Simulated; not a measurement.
# TiZn3 (Pm-3m): notebook

The runs below take TiZn3 through relaxation of cell and atoms, with revPBE, BLYP, r2SCAN.

Everything below comes from runs of the program. Logs are shortened: lines on timing, memory, paths and dates and some standing lists are left out, and cuts for length are marked.

## (1) Starting point

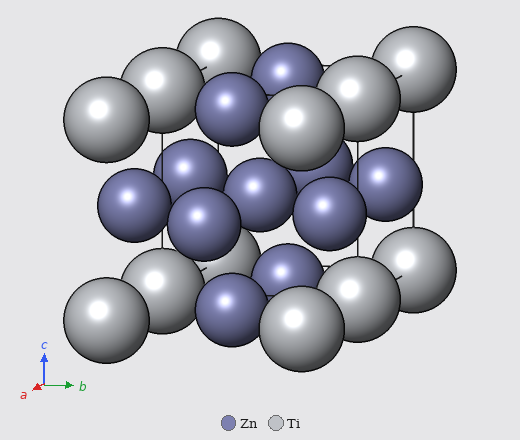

The structure, seen slightly off an axis (zinc blue, titanium light grey).

The cell comes from a database or a generator and needn't be the stable form of this composition.

## (2) Relaxation of cell and atoms, revPBE

Input file input.yaml:

```yaml
crystal:
  lattice:
    - [3.88083322, 0.0, 0.0]
    - [0.0, 3.88083322, 0.0]
    - [0.0, 0.0, 3.88083322]
  atoms:
    - { symbol: Zn, position: [0.5, 0.0, 0.5] }
    - { symbol: Zn, position: [0.5, 0.5, 0.0] }
    - { symbol: Zn, position: [0.0, 0.5, 0.5] }
    - { symbol: Ti, position: [0.0, 0.0, 0.0] }
hamiltonian:
  xc: revpbe
  pseudopotentials: { kind: paw }
kpoints:
  mp_grid: { grid: [7, 7, 7] }
scf:
  occupations: { method: fermi_dirac, width: 0.05 }
output:
  forces: true
  stress: true
  eigenvalues: true
  write_density: true
  write_potential: true
  elf: true
  volumetric_format: npy
relax:
  f_tol: 0.01
  max_steps: 40
  cell: { stress_tol: 0.05 }
```

Potentials or basis: built-in PAW.

Command:

```bash
> dft run input.yaml --threads 2 --pin off --max-ram 5632MiB --backend cpu --events-out ev --progress --plain --runs-dir out
```

Output:

```text
Warning: RAYON_NUM_THREADS=2 ignored (pool sized by the plan → 2); use --threads N
Engine: dft, aarch64-unknown-linux-gnu
Pseudopotentials: kind: paw
Pseudopotential: Zn, paw, valence charge 12, recommended cutoff 420 eV (normal), Zn.paw
Pseudopotential: Ti, paw, valence charge 12, recommended cutoff 420 eV (normal), Ti.paw
Functional definition: revPBE
  parameter kappa = 1.245
  parameter beta = 0.06672455060314922
  exchange = pbe_x(kappa = kappa, mu = beta*pi^2/3)
  correlation = pbe_c(beta = beta)
Crystal: 4 atoms, lattice volume = 58.449 Å³
Basis set: ecut = 420 eV, 1189 PW (Γ), exchange–correlation on 54×54×54 points (8 copies of the dense FFT grid, shifted against one another)
Bands: 29, of which v1, the nominal top of the filled ones, is band 24 counted from 1 (23 counted from 0)
Symmetry: 48 space group operations
Space group: Pm-3m (ITA 221), of the structure as read, at distance tolerance 3.9e-5 Å
k-points: 20 of 343
Non-local potential: Zn, projectors of the file, l = 0: 2, l = 1: 2, l = 2: 3, l = 3: 1
Non-local potential: Ti, projectors of the file, l = 0: 3, l = 1: 2, l = 2: 3, l = 3: 1
PAW form: soft (Blöchl's): semilocal exchange-correlation on the pseudo side does not see the compensation charge
PAW frozen core: Zn, regenerated for the run's functional, and the local potential with it (the file was generated under x = pbe(κ = 0.804, μ = 0.2195149727645171), c = pbe(β = 0.06672455060314922))
PAW frozen core: Ti, regenerated for the run's functional, and the local potential with it (the file was generated under x = pbe(κ = 0.804, μ = 0.2195149727645171), c = pbe(β = 0.06672455060314922))
PAW one-centre angular grid: Zn, 590 points (default); XC on 64 Gauss nodes
PAW one-centre angular grid: Ti, 590 points (default); XC on 64 Gauss nodes
Initial density: superposition of atomic densities (neutral atoms: chi_scale 0, normalization atom), corrected by the library's trained network
Initial wavefunctions: pseudopotential atomic-orbital guess
Functional: x = revpbe(κ = 1.245, μ = 0.2195149727645171), c = pbe(β = 0.06672455060314922)
SCF iter   1: F=—  HF=-12472.149127 eV  |F-HF|=—  |Δ(HF+E_count)|=         —  Δρ=6.71e-3  dr2=4.74e-2  ethr=1.77e-3  ⟨swp⟩=6.0  Hψ=2576  notcnv=0
preconditioner: auto → Kerker (q_TF=auto, 2.640 Å⁻¹)  [metal: Δε(μ)=0.016 eV  Ē_g=8.374 eV  σ=0.050 eV  W_gap=0.08  n_scr=18 (ndim 8)  ℏωp=30.7 eV  f_vac=0.000  D(μ)=3.70/eV (n_scr^D=32)]
SCF iter   2: F=—  HF=-12472.143683 eV  |F-HF|=—  |Δ(HF+E_count)|=   5.44e-3  Δρ=3.18e-3  dr2=1.25e-2  ethr=9.88e-5  ⟨swp⟩=2.0  Hψ=829  notcnv=0  defer=1
SCF iter   3: F=—  HF=-12472.142259 eV  |F-HF|=—  |Δ(HF+E_count)|=   1.42e-3  Δρ=1.88e-3  dr2=2.79e-3  ethr=2.61e-5  ⟨swp⟩=2.0  Hψ=942  notcnv=0  defer=1
SCF iter   4: F=—  HF=-12472.141662 eV  |F-HF|=—  |Δ(HF+E_count)|=   5.97e-4  Δρ=4.57e-4  dr2=1.13e-4  ethr=5.82e-6  ⟨swp⟩=2.0  Hψ=942  notcnv=0  defer=1
SCF iter   5: F=—  HF=-12472.141655 eV  |F-HF|=—  |Δ(HF+E_count)|=   7.63e-6  Δρ=1.24e-4  dr2=1.34e-5  ethr=2.36e-7  ⟨swp⟩=2.0  Hψ=1061  notcnv=0  defer=1
SCF iter   6: F=—  HF=-12472.141616 eV  |F-HF|=—  |Δ(HF+E_count)|=   3.86e-5  Δρ=3.71e-5  dr2=9.59e-7  ethr=2.80e-8  ⟨swp⟩=2.0  Hψ=976  notcnv=0  defer=1
SCF iter   7: F=-12472.141616 eV  HF=-12472.141616 eV  |F-HF|=2.61e-8  |Δ(HF+E_count)|=   1.12e-7  Δρ=8.24e-6  dr2=4.47e-8  ethr=2.08e-10  ⟨swp⟩=6.8  Hψ=4135  notcnv=0
SCF 1 converged in 7 iterations: F = -12472.141616 eV  dr2 = 4.47e-8
relax step   1: F+E_penalty+E_count = -12472.14161592 eV  Δ(F+E_penalty+E_count) = +0.000e0 eV  max|allowed force component| = 3.144e-29 eV/Å  Δτ_max = 0.0000 Å  P = +5.944 GPa  Ω = 58.449 Å³  (7 SCF iters, dr2 threshold 1.00e-7 eV, accepted)
Crystal: 4 atoms, lattice volume = 61.700 Å³
Basis set: ecut = 420 eV, 1213 PW (Γ), exchange–correlation on 54×54×54 points (8 copies of the dense FFT grid, shifted against one another)
Initial density: handed on by an earlier stage of this run
Initial wavefunctions: those handed on with the density
iter 1 solved again at ethr=1.15e-4 eV; its pass at ethr=3.10e-3 eV (dr2=5.51e-2 eV) is discarded
SCF iter   1: F=—  HF=-12472.211774 eV  |F-HF|=—  |Δ(HF+E_count)|=         —  Δρ=8.51e-3  dr2=5.63e-2  ethr=1.15e-4  ⟨swp⟩=1.0  Hψ=2931  notcnv=0
preconditioner: auto → Kerker (q_TF=auto, 2.616 Å⁻¹)  [metal: Δε(μ)=0.017 eV  Ē_g=8.185 eV  σ=0.050 eV  W_gap=0.08  n_scr=18 (ndim 8)  ℏωp=29.9 eV  f_vac=0.000  D(μ)=3.82/eV (n_scr^D=32)]
SCF iter   2: F=—  HF=-12472.202957 eV  |F-HF|=—  |Δ(HF+E_count)|=   8.82e-3  Δρ=2.29e-3  dr2=8.72e-3  ethr=1.15e-4  ⟨swp⟩=2.0  Hψ=1067  notcnv=0
SCF iter   3: F=—  HF=-12472.200366 eV  |F-HF|=—  |Δ(HF+E_count)|=   2.59e-3  Δρ=2.03e-3  dr2=4.62e-3  ethr=1.82e-5  ⟨swp⟩=2.0  Hψ=898  notcnv=0
SCF iter   4: F=—  HF=-12472.199198 eV  |F-HF|=—  |Δ(HF+E_count)|=   1.17e-3  Δρ=5.87e-4  dr2=1.77e-4  ethr=9.63e-6  ⟨swp⟩=2.1  Hψ=956  notcnv=0
SCF iter   5: F=—  HF=-12472.199276 eV  |F-HF|=—  |Δ(HF+E_count)|=   7.84e-5  Δρ=1.61e-4  dr2=2.88e-5  ethr=3.70e-7  ⟨swp⟩=2.0  Hψ=1173  notcnv=0
SCF iter   6: F=—  HF=-12472.199270 eV  |F-HF|=—  |Δ(HF+E_count)|=   6.12e-6  Δρ=4.34e-5  dr2=1.25e-6  ethr=6.00e-8  ⟨swp⟩=2.0  Hψ=969  notcnv=0
SCF iter   7: F=-12472.199270 eV  HF=-12472.199270 eV  |F-HF|=1.02e-7  |Δ(HF+E_count)|=   9.03e-8  Δρ=1.13e-5  dr2=1.51e-7  ethr=8.33e-10  ⟨swp⟩=10.2  Hψ=5115  notcnv=0
SCF 2 converged in 7 iterations: F = -12472.199270 eV  dr2 = 1.51e-7
[... 16 lines left out ...]
SCF iter   1: F=—  HF=-12472.200066 eV  |F-HF|=—  |Δ(HF+E_count)|=         —  Δρ=7.51e-4  dr2=8.81e-6  ethr=7.55e-8  ⟨swp⟩=2.1  Hψ=3776  notcnv=0
preconditioner: auto → Kerker (q_TF=auto, 2.616 Å⁻¹)  [metal: Δε(μ)=0.026 eV  Ē_g=8.016 eV  σ=0.050 eV  W_gap=0.13  n_scr=18 (ndim 8)  ℏωp=29.9 eV  f_vac=0.000  D(μ)=3.82/eV (n_scr^D=32)]
SCF iter   2: F=—  HF=-12472.201195 eV  |F-HF|=—  |Δ(HF+E_count)|=   1.13e-3  Δρ=4.06e-4  dr2=8.92e-6  ethr=1.84e-8  ⟨swp⟩=2.0  Hψ=955  notcnv=0
SCF iter   3: F=—  HF=-12472.201505 eV  |F-HF|=—  |Δ(HF+E_count)|=   3.10e-4  Δρ=1.45e-4  dr2=7.33e-7  ethr=1.84e-8  ⟨swp⟩=3.0  Hψ=1012  notcnv=0
SCF iter   4: F=—  HF=-12472.201560 eV  |F-HF|=—  |Δ(HF+E_count)|=   5.46e-5  Δρ=9.89e-6  dr2=2.20e-8  ethr=1.53e-9  ⟨swp⟩=2.0  Hψ=933  notcnv=0
SCF iter   5: F=—  HF=-12472.201560 eV  |F-HF|=—  |Δ(HF+E_count)|=   1.90e-7  Δρ=2.78e-6  dr2=1.73e-9  ethr=4.58e-11  ⟨swp⟩=2.0  Hψ=972  notcnv=0
SCF iter   6: F=—  HF=-12472.201560 eV  |F-HF|=—  |Δ(HF+E_count)|=   7.19e-9  Δρ=4.65e-7  dr2=1.29e-10  ethr=3.60e-12  ⟨swp⟩=2.0  Hψ=908  notcnv=0
SCF iter   7: F=-12472.201560 eV  HF=-12472.201560 eV  |F-HF|=1.46e-11  |Δ(HF+E_count)|=  2.26e-10  Δρ=1.46e-7  dr2=3.09e-11  ethr=1.00e-12  ⟨swp⟩=5.2  Hψ=2629  notcnv=0
SCF 4 converged in 7 iterations: F = -12472.201560 eV  dr2 = 3.09e-11
relax step   4: F+E_penalty+E_count = -12472.20156006 eV  Δ(F+E_penalty+E_count) = -2.269e-3 eV  max|allowed force component| = 6.114e-30 eV/Å  Δτ_max = 0.0000 Å  P = +0.033 GPa  Ω = 61.836 Å³  stress off target by 3.34e-2 GPa  SCF on the basis re-selected at this cell (its energy is not comparable with the rows above)  (7 SCF iters)
basis re-selected at this cell: Δ(F+E_penalty+E_count) = -2.269e-3 eV, ΔP = +0.011 GPa vs the last step (what re-selecting the basis moved, of the pressure what is left beyond the Pulay correction that the steps carried, after the strain that the cell walked since its last selection, with what the two solves' SCF thresholds leave and, on support functions, any second-order correction that the steps lacked; it is no measure of the basis error at this ecutwfc). This SCF's stress stands 3.34e-2 GPa from its target on what of the cell is left free (relax.cell.stress_tol is 5.00e-2 GPa) and its largest allowed force component is 6.11e-30 eV/Å (relax.f_tol is 1.00e-2 eV/Å): within both
SCF converged after 7 iterations
Free energy (F): -12472.201560 eV
Harris-Foulkes:  -12472.201560 eV  (|F-HF|=1.46e-11)
Internal energy: -12472.171560 eV  (E = F + TS)
E sigma→0 (E₀):  -12472.186560 eV
Entropy (-TS):   -0.030000 eV (-7.500 meV/atom)
Fermi energy:    11.580323 eV
--- Per-component energies (eV) ---
  E_band       = 8.754879
  E_kinetic    = 664.451506
  E_local      = -5364.628205  (includes V_loc(G=0)·N_el)
  E_nonlocal   = 1835.546852
  E_hartree    = 2245.654828
  E_xc         = -512.389754
  E_vxc        = -279.888312  (∫ρ·V_xc dr)
  E_paw        = -6532.321929  (= ΣΔE_a)
  E_vpaw       = -1338.035798  (= ΣTr[D̂ρ^β])
  E_aug_tail   = -0.000905  (compensation charges beyond the density's cutoff)
  E_ewald      = -4808.275447
  E_core_change = -0.208507  (= ΣΔE_core)
  E_smearing   = -0.030000  (= −TS)
  E_closure    = -0.000000  (closes the sum)
  Σ components = -12472.201560   (vs F -12472.201560, Δ=0.00e0)
--- Forces (eV/Å), atoms counted from 1 ---
  atom   1  Zn    -0.00000000     0.00000000     0.00000000
  atom   2  Zn     0.00000000    -0.00000000     0.00000000
  atom   3  Zn     0.00000000    -0.00000000    -0.00000000
  atom   4  Ti     0.00000000    -0.00000000     0.00000000
  max |Σ_I F_I| component: 1.97e-29 eV/Å
--- Stress (GPa, compression-positive) ---
        0.033379       0.000000       0.000000
        0.000000       0.033379      -0.000000
        0.000000      -0.000000       0.033379
  P = ⅓ Tr σ = 0.0334 GPa (0.334 kbar)
--- Band table (eV; the first three rows and the last of 20) ---
  k-point 0: bands = ["-45.3483", "-21.5625", "-21.5625", "-21.5625", "2.4737", "4.0141", "4.1610", "4.1610", "4.1610", "4.2166", "4.2166", "4.8114", "4.8114", "4.8114", "5.0551", "5.0551", "5.2516", "5.3128", "5.3128", "5.3128", "10.8245", "10.8245", "11.8012", "11.8012", "11.8012", "13.0139", "13.0139", "13.0139", "16.7516"]
  k-point 1: bands = ["-45.3482", "-21.5658", "-21.5623", "-21.5623", "2.6783", "4.0599", "4.1819", "4.2000", "4.2000", "4.2420", "4.2733", "4.7924", "4.8166", "4.8166", "5.0253", "5.0565", "5.2237", "5.2395", "5.2395", "5.3128", "9.6189", "10.8810", "11.6442", "11.6442", "12.2541", "13.0121", "13.3484", "13.3484", "16.4124"]
  k-point 2: bands = ["-45.3479", "-21.5733", "-21.5620", "-21.5620", "3.2561", "4.1803", "4.2345", "4.3132", "4.3132", "4.3138", "4.4194", "4.7441", "4.8188", "4.8188", "4.9566", "5.0542", "5.0624", "5.0624", "5.1490", "5.3129", "7.7840", "11.0300", "11.3796", "11.3796", "12.7166", "13.0082", "14.1715", "14.1715", "15.6461"]
  k-point 19: bands = ["-45.3464", "-21.5751", "-21.5749", "-21.5749", "4.0844", "4.1310", "4.1310", "4.1749", "4.5953", "4.5953", "4.6308", "4.7820", "4.8338", "4.8338", "4.9140", "4.9140", "5.1984", "5.1984", "5.2539", "7.8231", "9.0802", "9.0802", "9.6962", "10.3727", "10.3727", "10.8411", "13.4447", "13.4447", "15.3350"]
--- Relaxed structure (3 steps of the walk, 3 accepted, 1 SCFs on fresh bases) ---
  F+E_penalty+E_count = -12472.20156006 eV   max|allowed force component| = 6.114e-30 eV/Å   (the final SCF, on the basis selected at the relaxed cell)
  cell:  # Å, volume = 61.8363 Å³
    - [3.954405706833693, -3.851789189199238e-34, 2.5679065925163143e-34]
    - [-3.851789189199238e-34, 3.954405706833693, 0.0]
    - [-5.135813185032629e-34, 0.0, 3.954405706833693]
  atoms:
    - { symbol: Zn, position: [0.5, 1.4215985348901694e-36, 0.5] }
    - { symbol: Zn, position: [0.5, 0.5, 3.877086913445199e-37] }
    - { symbol: Zn, position: [-6.07410283105994e-36, 0.5, 0.5] }
    - { symbol: Ti, position: [1.9773143258567962e-35, -4.781740526591075e-36, 9.046536131372063e-37] }
```

Wall time 4.8 s (2 threads of Arm Neoverse V2, shared host); peak memory 0.37 GiB.

Results:

| Property | Result |
| --- | --- |
| Free energy | -12472.2016 eV |
| Relaxed volume | 15.46 Å³/atom |
| Relaxed cell | a = 3.954 Å, b = 3.954 Å, c = 3.954 Å, α = 90.00°, β = 90.00°, γ = 90.00° |
| Space group after relaxing (to 0.05 Å) | Pm-3m (No. 221) |
| Energy gained by relaxing | 15.0 meV/atom |
| Ionic steps | 4 |
| Pressure after relaxing | 0.0 GPa |
| Band gap on the k mesh | none (metal or under the smearing width) |

Step by step:
```csv
step,energy change (eV),largest force (eV/Å),volume (Å³)
1,0.0000,0.0000,58.45
2,-0.0577,0.0000,61.70
3,-0.0577,0.0000,61.84
4,-0.0599,0.0000,61.84
```

Final structure:
```
Zn Ti
1.0
     3.95441    0.00000    0.00000
     0.00000    3.95441    0.00000
     0.00000    0.00000    3.95441
Zn Ti
3 1
Direct
  0.50000 0.00000 0.50000
  0.50000 0.50000 0.00000
  0.00000 0.50000 0.50000
  0.00000 0.00000 0.00000
```

Levels at points of the mesh, in eV from the Fermi level:
```
           k point  band 22  band 23  band 24  band 25  band 26  band 27
(0.00, 0.00, 0.00)    -0.76     0.22     0.22     0.22     1.43     1.43
```

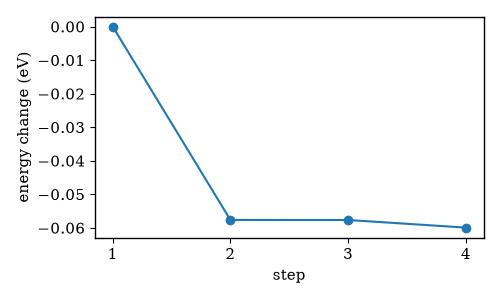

Energy along the run.

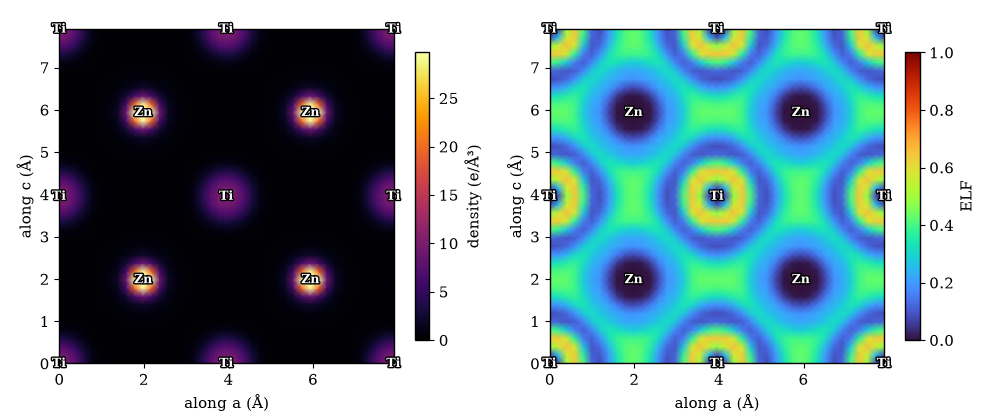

Density (left) and ELF (right) in the ac plane at y = 0.000 (fractional), which holds Zn and Ti. Only atoms in the plane are labelled; the density scale stops at 29.72 e/Å³. Both are smooth PAW fields of the valence electrons: close to the nuclei they are not physical.

Caveat: the plane-wave basis is chosen anew once the cell has moved, so the energies of steps on either side of that aren't comparable; the PAW data sets come from PBE, with cores solved anew for the run's functional, which leaves a small shift of forces and pressure.

(Part 1 of 2 ends here.)
